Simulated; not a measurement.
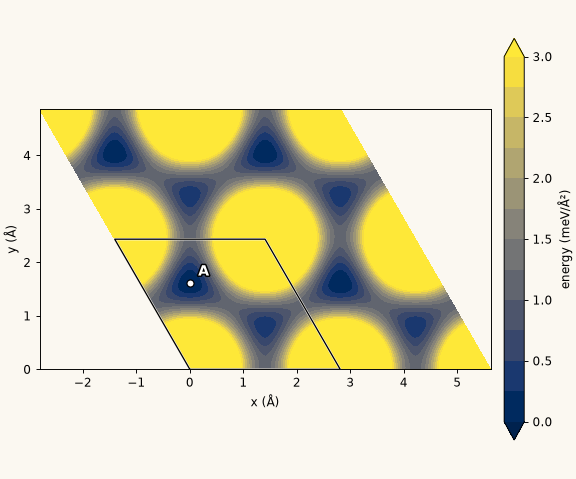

A bilayer of two NiO₂ sheets (1T type) (6 atoms in the cell). The upper layer of a bilayer is slid over the lower one; relaxed at each slide: nothing; the origin of the map has O4 above O3; the distance between the facing planes is held at 2.55 Å. Places are given modulo a cell vector. The map is drawn in real space over the plane of the slide. Grid: 6 × 6 points; 10 points were computed and 26 follow by symmetry. Energies: meV/Å², counted from the lowest grid point. At a held distance the lowest stacking need not be the one that binds best once the distance relaxes. Theory: DFT PBE+D3(BJ), scalar-relativistic, plane waves, PAW. Settings: cutoff 420 eV, k-mesh 12×12×1, gaussian smearing 0.05 eV, no spin polarisation.

The picture shows filled contours, the outline of one cell of the 2 × 2 shown, one colour for all values above the top of the scale, the point A. Between grid points the surface is interpolated.

What is the easiest way out of the well at A, and how high is the barrier?

Answer. The easiest path leads from the well at (2/6, 4/6) of the cell vectors to the well at (4/6, 2/6) of the cell vectors, about 0.31 meV/Å² higher. Its highest point lies about 1.1 meV/Å² above the bottom of the first well on the interpolated surface, at (3/6, 0/6) of the cell vectors. Seen from the upper well the barrier is about 0.8 meV/Å². This is the barrier on the constrained surface; relaxing the other coordinates would change it.

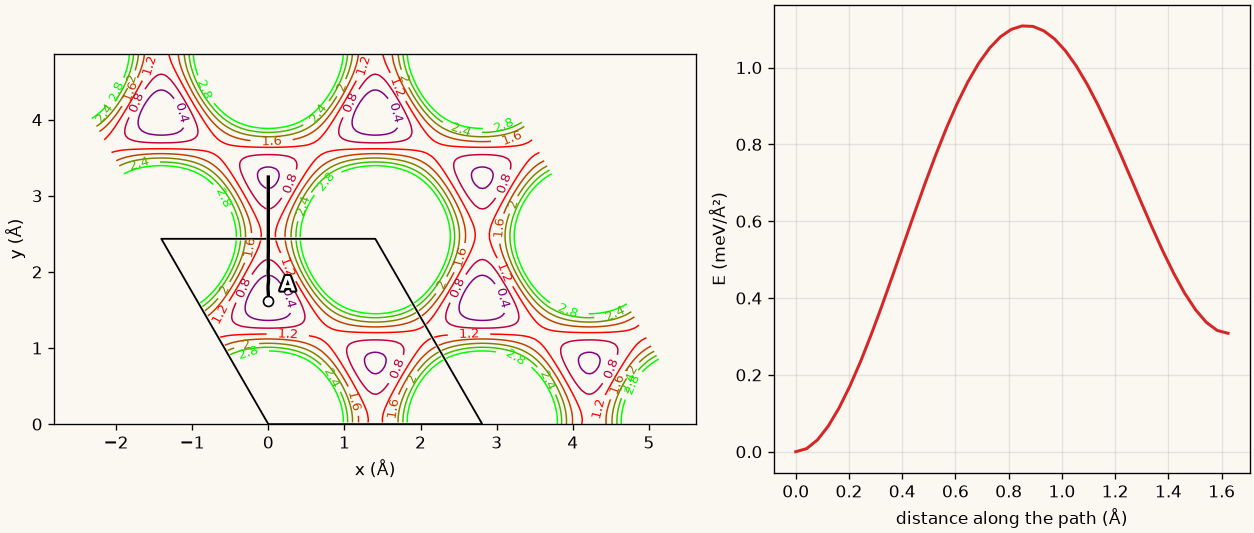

The picture shows contour lines labelled in meV/Å² (none above 2.8), a line along the lowest path, the outline of one cell of the 2 × 2 shown, the energy along the path at the right. Between grid points the surface is interpolated.

The run behind this (6 atoms in its input) took 4.1 min of wall time on one thread of Intel Xeon Platinum 8488C (Sapphire Rapids). Command: `dft run input.yaml --threads 1 --pin off --max-ram 3072MiB --backend cpu --events-out ev --progress --plain --runs-dir out`. The host was shared, so the time is rough. The program was a development build.
